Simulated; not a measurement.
**Two runs on PtTe**

System: PtTe (R-3m, 4 atoms in the cell).
Method of run 1: DFT PBE, scalar-relativistic, plane waves, PAW, no spin polarisation.

The structure derives from an entry of the Crystallography Open Database. Text and figures count atoms from 1; the logs count them from 0 in places.

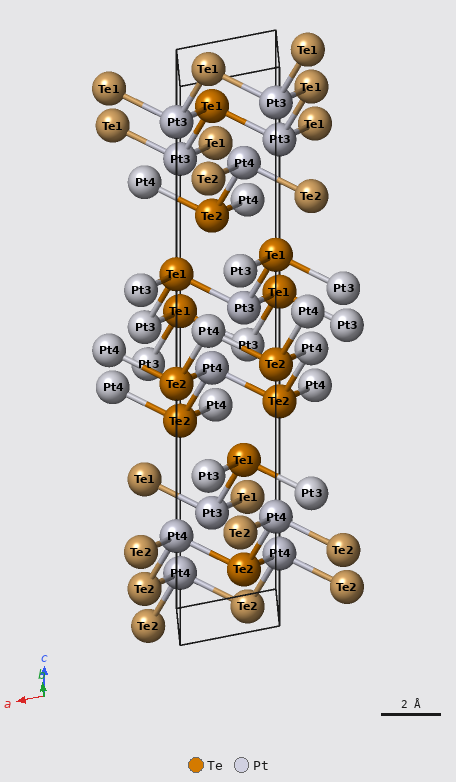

**Figure 1.** The structure as given in the input (ball-and-stick view of the cell 3 times as large as that of the calculation, set on its symmetry axes, seen at an oblique angle; neighbours outside the cell are drawn fainter; atoms are numbered from 1 in the order of the input).

Input, run 1:
```yaml
crystal:
  lattice:
    - [-1.9815661262, 3.4321732092, 0.0]
    - [-3.9631322524, 0.0, 0.0]
    - [-1.9815661262, 1.1440577364, 6.6610334788]
  atoms:
    - { symbol: Te, position: [0.402, 0.402, 0.794] }
    - { symbol: Te, position: [0.598, 0.598, 0.206] }
    - { symbol: Pt, position: [0.129666667, 0.129666667, 0.611] }
    - { symbol: Pt, position: [0.870333333, 0.870333333, 0.389] }
basis:
  ecutwfc: 500
  fft_grid_basis: typed
kpoints:
  mp_grid: { grid: [9, 9, 8] }
hamiltonian:
  xc: pbe
  pseudopotentials: { kind: paw }
scf:
  occupations: { method: gaussian, width: 0.05 }
output:
  forces: true
  stress: true
  eigenvalues: true
  bader: true
  write_density: true
  volumetric_format: npy
  elf: true
```

Command:
```bash
dft run input.yaml --threads 2 --pin off --max-ram 4096MiB --backend cpu --events-out ev --progress --plain --runs-dir out
```

Hardware: 2 threads of AMD EPYC (Zen 5), 32 GiB of memory available, shared host.

Output, shortened to warnings, some set-up lines, iterations and results (run 1):
```
Warning: crystal.symmetry: narrowed to the stabiliser of the k-point mesh — unitary ops 12 → 4; excluded 8 operations that carry a point of the 9×9×8 mesh (shift [0, 0, 0]) off the mesh (the run samples exactly the mesh kpoints.mp_grid names, as under crystal.symmetry.detect: false, and its converged state has the mesh's symmetry, not the crystal's; ε∞, the Born charges and the force constants of …
Basis set: ecut = 500 eV, 2311 PW (Γ), exchange–correlation on 60×60×108 points (8 copies of the dense FFT grid, shifted against one another)
Symmetry: 4 space group operations
k-points: 185 of 648
Initial density: superposition of atomic densities (neutral atoms: chi_scale 0, normalization atom), corrected by the library's trained network
[...]
SCF iter   1: F=—  HF=-39007.236273 eV  |F-HF|=—  |Δ(HF+E_count)|=         —  Δρ=4.36e-3  dr2=1.74e-2  ethr=1.77e-3  ⟨swp⟩=6.5  Hψ=30447  notcnv=0  defer=9
SCF iter   2: F=—  HF=-39007.238123 eV  |F-HF|=—  |Δ(HF+E_count)|=   1.85e-3  Δρ=2.56e-3  dr2=1.10e-2  ethr=2.56e-5  ⟨swp⟩=2.3  Hψ=14808  notcnv=0  defer=424
SCF iter   3: F=—  HF=-39007.235529 eV  |F-HF|=—  |Δ(HF+E_count)|=   2.59e-3  Δρ=5.59e-4  dr2=5.00e-4  ethr=1.62e-5  ⟨swp⟩=2.0  Hψ=12787  notcnv=0  defer=424
SCF iter   4: F=—  HF=-39007.235446 eV  |F-HF|=—  |Δ(HF+E_count)|=   8.31e-5  Δρ=1.38e-4  dr2=1.77e-5  ethr=7.36e-7  ⟨swp⟩=2.0  Hψ=11960  notcnv=0  defer=424
SCF iter   5: F=—  HF=-39007.235446 eV  |F-HF|=—  |Δ(HF+E_count)|=   5.79e-7  Δρ=5.59e-5  dr2=3.43e-6  ethr=2.60e-8  ⟨swp⟩=2.0  Hψ=12595  notcnv=0  defer=424
SCF iter   6: F=-39007.235446 eV  HF=-39007.235446 eV  |F-HF|=1.68e-8  |Δ(HF+E_count)|=   5.93e-7  Δρ=1.10e-5  dr2=8.39e-8  ethr=1.47e-10  ⟨swp⟩=9.3  Hψ=40105  notcnv=0
SCF 1 converged in 6 iterations: F = -39007.235446 eV  dr2 = 8.39e-8
SCF converged after 6 iterations
Free energy (F): -39007.235446 eV
Harris-Foulkes:  -39007.235446 eV  (|F-HF|=1.68e-8)
Internal energy: -39007.233906 eV  (E = F + TS)
E sigma→0 (E₀):  -39007.234676 eV
Entropy (-TS):   -0.001540 eV (-0.385 meV/atom)
Fermi energy:    14.573371 eV
--- Per-component energies (eV) ---
  E_band       = -924.722812
  E_kinetic    = 1642.022691
  E_local      = -6983.852794  (includes V_loc(G=0)·N_el)
  E_nonlocal   = -221.637287
  E_hartree    = 3397.714019
  E_xc         = -774.351733
  E_vxc        = -816.978429  (∫ρ·V_xc dr)
  E_paw        = -28234.218305  (= ΣΔE_a)
  E_vpaw       = -1339.723555  (= ΣTr[D̂ρ^β])
  E_aug_tail   = 0.000223  (compensation charges beyond the density's cutoff)
  E_ewald      = -7832.910721
  E_smearing   = -0.001540  (= −TS)
  E_closure    = 0.000000  (closes the sum)
  Σ components = -39007.235446   (vs F -39007.235446, Δ=0.00e0)
--- Forces (eV/Å), atoms counted from 1 ---
  atom   1  Te    -0.00045413     0.00026219     0.32919449
  atom   2  Te     0.00045413    -0.00026219    -0.32919449
  atom   3  Pt    -0.01005299     0.00580410    -0.10402543
  atom   4  Pt     0.01005299    -0.00580410     0.10402543
  max |Σ_I F_I| component: 0.00e0 eV/Å
--- Stress (GPa, compression-positive) ---
        5.348245      -0.011260       0.046723
       -0.011260       5.335244      -0.026975
        0.046723      -0.026975       4.193724
  P = ⅓ Tr σ = 4.9591 GPa (49.591 kbar)
--- Bader charges: 4 sites ---
  site symbol  charge [e]  shift [e]
     0     Te      0.4034     0.0014
     1     Te      0.4034     0.0014
     2     Pt     -0.4034     0.0014
     3     Pt     -0.4034     0.0014
  estimated error of the sums over rays = 3.9e-4 e
```

Run 2 used a changed input.

The two runs side by side:

| quantity | run 1 | run 2 |
| --- | --- | --- |
| outcome | converged | converged |
| free energy per atom (eV) | −9751.8089 | −9751.8047 |
| energy per atom, smearing taken to zero (eV) | −9751.8087 | −9751.8045 |
| gap on the mesh (eV) | 0.00 | 0.00 |
| pressure (GPa) | 4.96 | 5.43 |
| largest force (eV/Å) | 0.329 | 0.637 |
| SCF iterations | 6 | 7 |
| irreducible k-points | 185 | 325 |
| plane waves at Γ | 2311 | 2311 |
| wall time (shared host) | 21 s | 33 s |

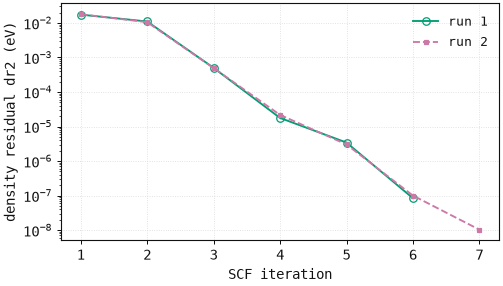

**Figure 2.** Convergence of the two runs: density residual dr2 against the SCF iteration. Run 1 takes 6 iterations in all, and run 2 takes 7.

What was changed in the input?

The change (lines with − go, lines with + come):
```diff
-    - { symbol: Te, position: [0.402, 0.402, 0.794] }
+    - { symbol: Te, position: [0.3895501577, 0.4077641105, 0.7912317829] }
-  elf: true
```

With the same functional and potentials, run 2 lies 4.1 meV per atom higher. The pressure goes from 4.96 to 5.43 GPa. The largest force goes from 0.329 to 0.637 eV/Å. The SCF takes 7 iterations against 6. The irreducible k-points go from 185 to 325. On the same kind of shared host run 2 took about 1.6 times as long.

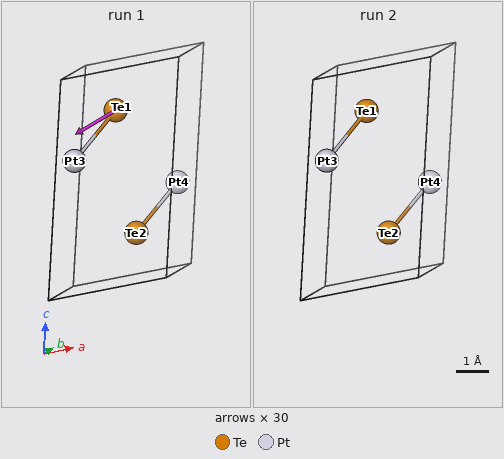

**Figure 3.** The two input geometries at one scale (ball-and-stick view of the cell of the calculation, seen slightly off an axis). The pink arrows on the first give the shifts of the atoms relative to the cell, magnified 30 times. Te1 moves most: 0.050 Å. Pt stays in place. The lattice vectors keep their values. Among the contacts that change: Te1–Pt3 2.593 → 2.558 Å.

Output, shortened to warnings, some set-up lines, iterations and results (run 2):
```
Basis set: ecut = 500 eV, 2311 PW (Γ), exchange–correlation on 60×60×108 points (8 copies of the dense FFT grid, shifted against one another)
Symmetry: 1 space group operations
k-points: 325 of 648 (time reversal used)
Initial density: superposition of atomic densities (neutral atoms: chi_scale 0, normalization atom), corrected by the library's trained network
[...]
SCF iter   1: F=—  HF=-39007.219820 eV  |F-HF|=—  |Δ(HF+E_count)|=         —  Δρ=4.39e-3  dr2=1.79e-2  ethr=1.77e-3  ⟨swp⟩=6.4  Hψ=53499  notcnv=0  defer=20
SCF iter   2: F=—  HF=-39007.221539 eV  |F-HF|=—  |Δ(HF+E_count)|=   1.72e-3  Δρ=2.53e-3  dr2=1.05e-2  ethr=2.63e-5  ⟨swp⟩=2.3  Hψ=26034  notcnv=0  defer=721
SCF iter   3: F=—  HF=-39007.218986 eV  |F-HF|=—  |Δ(HF+E_count)|=   2.55e-3  Δρ=5.64e-4  dr2=4.93e-4  ethr=1.54e-5  ⟨swp⟩=2.0  Hψ=22520  notcnv=0  defer=721
SCF iter   4: F=—  HF=-39007.218899 eV  |F-HF|=—  |Δ(HF+E_count)|=   8.66e-5  Δρ=1.51e-4  dr2=2.17e-5  ethr=7.25e-7  ⟨swp⟩=2.0  Hψ=21059  notcnv=0  defer=721
SCF iter   5: F=—  HF=-39007.218895 eV  |F-HF|=—  |Δ(HF+E_count)|=   3.62e-6  Δρ=5.36e-5  dr2=3.02e-6  ethr=3.19e-8  ⟨swp⟩=2.0  Hψ=22106  notcnv=0  defer=721
SCF iter   6: F=—  HF=-39007.218895 eV  |F-HF|=—  |Δ(HF+E_count)|=   3.40e-7  Δρ=1.17e-5  dr2=1.00e-7  ethr=4.44e-9  ⟨swp⟩=2.0  Hψ=17156  notcnv=0  defer=721
SCF iter   7: F=-39007.218895 eV  HF=-39007.218895 eV  |F-HF|=2.41e-9  |Δ(HF+E_count)|=   5.71e-8  Δρ=3.23e-6  dr2=1.03e-8  ethr=1.47e-10  ⟨swp⟩=10.3  Hψ=56207  notcnv=0
SCF 1 converged in 7 iterations: F = -39007.218895 eV  dr2 = 1.03e-8
SCF converged after 7 iterations
Free energy (F): -39007.218895 eV
Harris-Foulkes:  -39007.218895 eV  (|F-HF|=2.41e-9)
Internal energy: -39007.217244 eV  (E = F + TS)
E sigma→0 (E₀):  -39007.218070 eV
Entropy (-TS):   -0.001651 eV (-0.413 meV/atom)
Fermi energy:    14.580143 eV
--- Per-component energies (eV) ---
  E_band       = -925.207147
  E_kinetic    = 1642.361526
  E_local      = -7015.142292  (includes V_loc(G=0)·N_el)
  E_nonlocal   = -221.624318
  E_hartree    = 3413.066053
  E_xc         = -774.480064
  E_vxc        = -817.150852  (∫ρ·V_xc dr)
  E_paw        = -28234.262267  (= ΣΔE_a)
  E_vpaw       = -1339.785844  (= ΣTr[D̂ρ^β])
  E_aug_tail   = 0.000222  (compensation charges beyond the density's cutoff)
  E_ewald      = -7817.136104
  E_smearing   = -0.001651  (= −TS)
  E_closure    = 0.000000  (closes the sum)
  Σ components = -39007.218895   (vs F -39007.218895, Δ=0.00e0)
--- Forces (eV/Å), atoms counted from 1 ---
  atom   1  Te    -0.07082322     0.37444460     0.51066161
  atom   2  Te     0.00417868    -0.02055376    -0.36660368
  atom   3  Pt     0.05488353    -0.33788087    -0.23080049
  atom   4  Pt     0.01175924    -0.01600943     0.08673746
  max |Σ_I F_I| component: 5.09e-6 eV/Å
--- Stress (GPa, compression-positive) ---
        6.590915      -0.142478      -0.098200
       -0.142478       5.064011       0.767920
       -0.098200       0.767920       4.633014
  P = ⅓ Tr σ = 5.4293 GPa (54.293 kbar)
--- Bader charges: 4 sites ---
  site symbol  charge [e]  shift [e]
     0     Te      0.4129     0.0016
     1     Te      0.4025     0.0014
     2     Pt     -0.4110     0.0016
     3     Pt     -0.4043     0.0014
  estimated error of the sums over rays = 4.0e-4 e
```

For both runs: Spin–orbit coupling is left out, which matters for Pt. For run 1: Warnings: the k-point mesh lowers the symmetry that the run can use. For run 2: The cell is under a pressure of 5.4 GPa at this level, so it is not at its volume of zero pressure.
